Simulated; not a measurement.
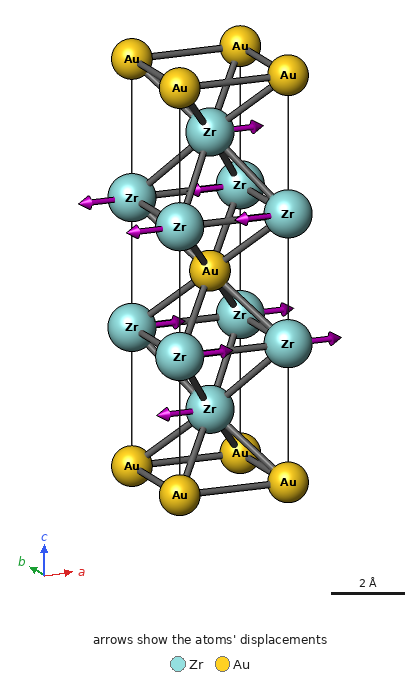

Lattice vibrations of crystalline Zr2Au, at the zone centre. The optical levels lie at 94, 99 (×2), 163 (×2), 209 cm⁻¹. One mode is drawn. The purple arrows give the relative displacements of the atoms. A ball-and-stick model of the conventional cell (2 times the calculation's cell), seen slightly off an axis. Lengths and directions refer to the drawn axes.

All numbers below come from an electronic-structure code, DFT PBEsol, scalar-relativistic, plane waves, PAW. Settings: plane-wave cutoff 420 eV; k-point mesh 18 × 18 × 18; occupations fermi dirac; smearing width 0.15 eV; no spin polarisation.

The frequencies depend somewhat on the k-mesh and the smearing.

Which of these frequencies is the drawn mode's?

The level at 163 cm⁻¹. This is the E_g mode (doubly degenerate; one member of the set is drawn), optical level 3 of 4, counted from below, Raman-active by symmetry. The Au atoms stay at rest; atoms of one kind move against one another, with no net shift of their sublattice.
